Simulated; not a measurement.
A series of calculations on Nb2O5

Part 1: Relaxation

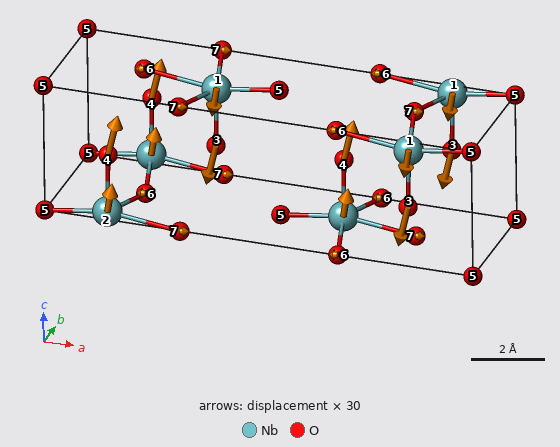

This is a relaxation of crystalline Nb2O5 (set up in C2/m). The starting structure is drawn; orange arrows show the displacements (the part carried along by the change of the cell is left out), magnified 30 times.

The picture is a ball-and-stick view of the conventional cell (2 times the calculation's cell), seen from a free direction. Lengths and directions refer to the drawn axes.

Case: relaxed at 20 GPa.

Method: DFT r2SCAN, scalar-relativistic, plane waves, PAW. (plane-wave cutoff 500 eV; k-point mesh 6 × 6 × 6; occupations gaussian; smearing width 0.02 eV; target pressure 20 GPa; no spin polarisation; cell and atoms relaxed; force threshold 0.008 eV/Å; at most 50 steps)

Atoms of which element are displaced furthest, and by how much?

Answer. Oxygen: up to 0.043 Å, against 0.030 Å for niobium.

What happened in the run?

Answer. The largest moves relative to the cell, 0.043 Å, are those of O3 and O4. O3 goes roughly along −c. By element the largest moves are O 0.043 Å, Nb 0.030 Å. The drawn cell changes as follows: a 12.516 → 12.491 Å (−0.2 %), b 3.708 → 3.714 Å (+0.2 %), c 3.837 → 3.848 Å (+0.3 %); the volume changes by +0.2 %. Near-neighbour distances that change, for instance: Nb1–O3 1.752 → 1.770 Å, Nb1–O3 (another image) 2.086 → 2.079 Å, Nb1–O5 1.848 → 1.853 Å, Nb1–O6 2.139 → 2.143 Å. The space group stays C2/m (No. 12). The energy falls by 7.4 meV per atom in 4 accepted moves (5 points after the start). With the target pressure of 20 GPa, the enthalpy E + pV changes by −3.6 meV per atom. The largest force component goes from 0.82 to 0.002 eV/Å. Pressure: 22.66 GPa at the start and 19.99 GPa at the end. At 1 point the geometry stayed and the basis and grid were re-selected for the new cell (energy shift of less than 0.05 meV per atom at most each time).

Part 2: Relaxation

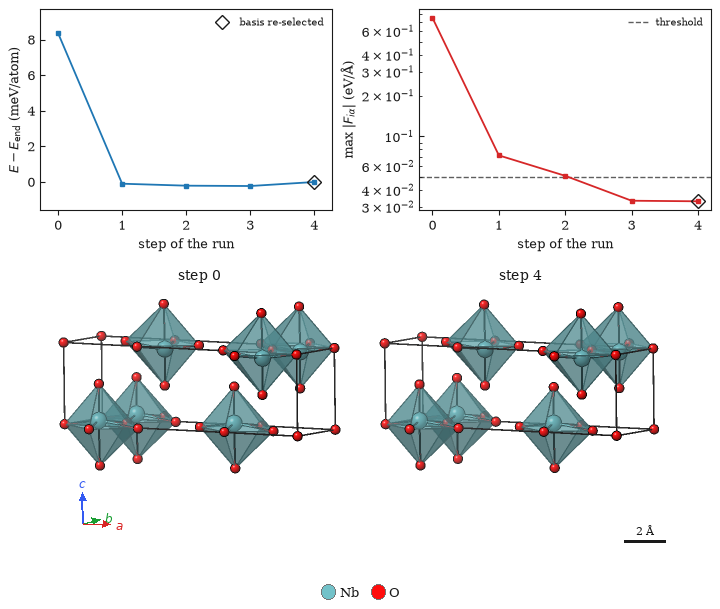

First and last geometry of a relaxation of crystalline Nb$_{2}$O$_{5}$ (set up in C2/m) (coarse preliminary run), with the history of the run. The picture is a polyhedral view of the conventional cell (2 times the calculation's cell), seen from a free direction. Lengths and directions refer to the drawn axes.

Computed with an electronic-structure code, DFT r2SCAN, scalar-relativistic, plane waves, PAW. Settings: plane-wave cutoff 500 eV; k-point mesh 6 × 6 × 6; occupations gaussian; smearing width 0.1 eV; no spin polarisation; cell and atoms relaxed; force threshold 0.05 eV/Å; at most 80 steps.

Question: What do the curves and the structures tell?

Answer: It converged. After 3 accepted moves (4 points after the start) the energy has fallen by 8.4 meV per atom. Largest force component: 0.75 eV/Å at the start, 0.033 eV/Å at the end. Pressure: −5.99 GPa at the start and −0.05 GPa at the end. The SCF was repeated once at an unchanged geometry on a basis and grid sized afresh for the cell, which shifted the energy by 0.2 meV per atom at most. The largest moves relative to the cell, 0.015 Å, are those of O atoms. By element the largest moves are O 0.015 Å, Nb 0.010 Å. The volume changes by −2.7 %, with a 13.007 → 12.898 Å (−0.8 %), b 3.859 → 3.826 Å (−0.9 %), c 4.019 → 3.978 Å (−1.0 %), β 90.8° → 90.7°. Some distances before and after: Nb–O 1.798 → 1.776 Å, Nb–O 1.921 → 1.903 Å, Nb–O 2.010 → 1.992 Å, Nb–O 2.221 → 2.203 Å. The space group stays C2/m (No. 12).

Part 3: A change

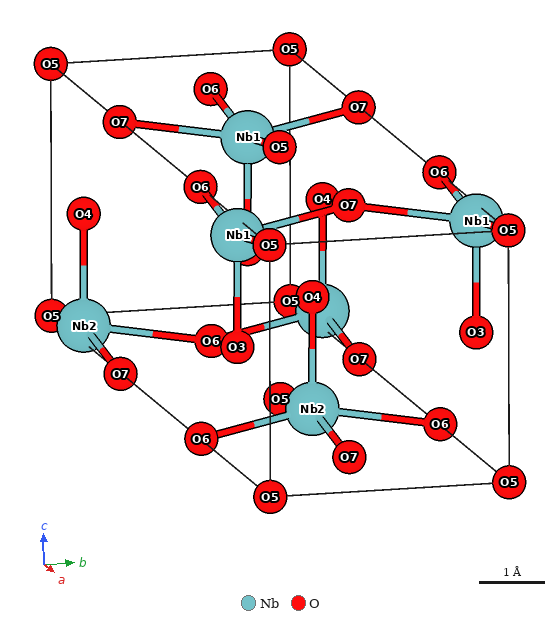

Reference structure: solid Nb$_{2}$O$_{5}$ (set up in C2/m). The picture is a ball-and-stick view of the conventional cell (2 times the calculation's cell), seen slightly off an axis. Lengths and directions refer to the drawn axes.

Level of theory: DFT r2SCAN, scalar-relativistic, plane waves, PAW. Set-up: plane-wave cutoff 500 eV; k-point mesh 6 × 6 × 6; occupations gaussian; smearing width 0.02 eV; no spin polarisation.

The variant: The crystal is put under a hydrostatic pressure of 10 GPa. Cell and atoms are relaxed at that pressure.

Question: Predict the response.

Answer: The drawn cell changes as follows: a 12.895 → 12.703 Å (−1.5 %), b 3.824 → 3.764 Å (−1.6 %), c 3.983 → 3.894 Å (−2.2 %); the volume changes by −5.2 %. The largest moves relative to the cell, 0.045 Å, are those of O3 and O4. O4 goes roughly along +c. Largest moves by element: O 0.045 Å, Nb 0.002 Å. Some distances before and after: Nb–O 2.204 → 2.117 to 2.171 Å, Nb–O 1.992 → 1.959 Å, Nb–O 1.903 → 1.875 Å. The space group stays C2/m (No. 12). Energy change: +21.2 meV per atom. The pressure goes from 0.0 to 10.0 GPa.

The changed structure in the same view:

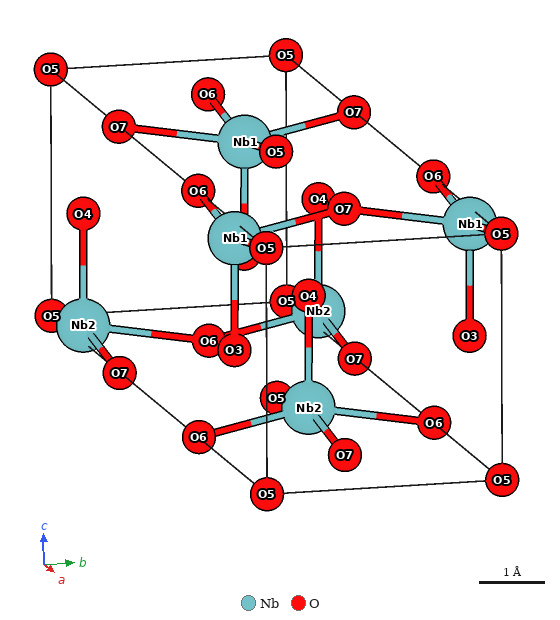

Part 4: Series

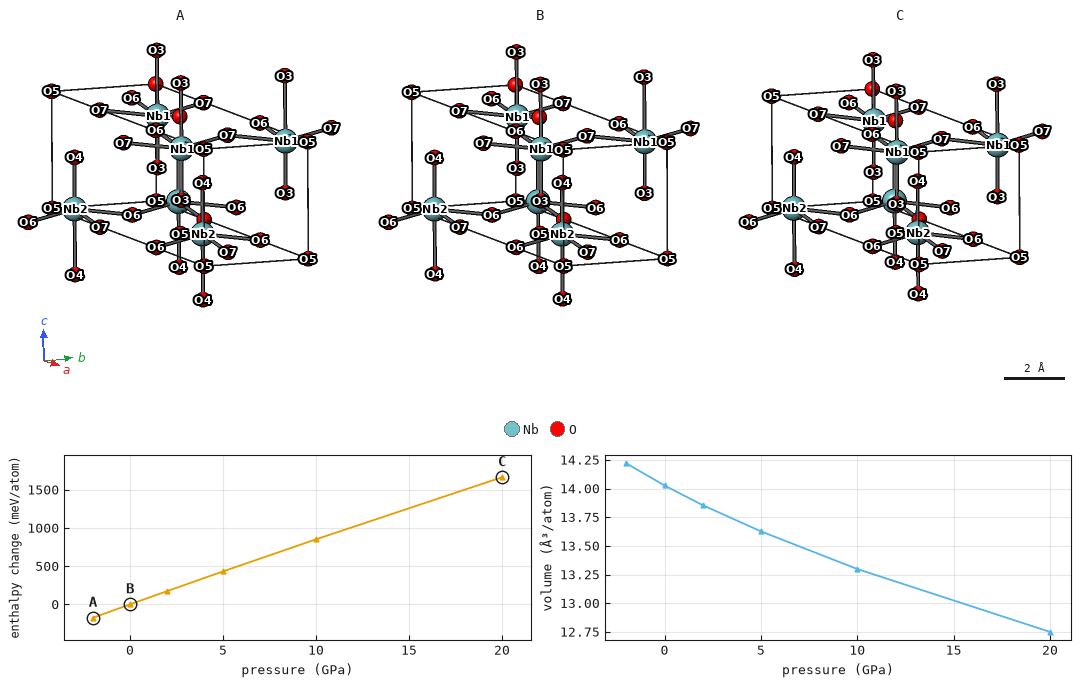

Members of a series of calculations on a crystal of Nb2O5 (set up in C2/m), marked on the first curve. The picture is a ball-and-stick view of the conventional cell (2 times the calculation's cell), seen slightly off an axis. Lengths and directions refer to the drawn axes.

Theory: DFT r2SCAN, scalar-relativistic, plane waves, PAW. Set-up: plane-wave cutoff 500 eV; k-point mesh 6 × 6 × 6; occupations gaussian; smearing width 0.02 eV; no spin polarisation.

### How does the crystal respond to pressure?

The structure is relaxed at several pressures. A (pressure −2.0 GPa): enthalpy change −176 meV/atom, volume 14.22 Å³ per atom. B (pressure 0.0 GPa): enthalpy change 0.0 meV/atom, volume 14.03 Å³ per atom. C (pressure 20.0 GPa): enthalpy change 1664 meV/atom, volume 12.75 Å³ per atom. The rest compares A with C. Cell: a 12.931 → 12.491 Å (−3.4 %), b 3.838 → 3.714 Å (−3.2 %), c 4.012 → 3.848 Å (−4.1 %). Volume −10.3 %. Some distances before and after: Nb–O 2.241 → 2.079 Å, Nb–O 2.000 → 1.933 Å, Nb–O 2.204 → 2.143 Å.

Time and hardware: 7 of the runs behind this (inputs of 7 atoms) took 41 to 79 s of wall time each (median 51 s), on 2 threads of Arm Neoverse V2 or virtual AMD Turin (Zen 5). Launch command: `dft run input.yaml --threads 2 --pin off --max-ram 5120MiB --backend cpu --events-out ev --progress --plain --runs-dir out`. The hosts were shared, and the program was a development build.
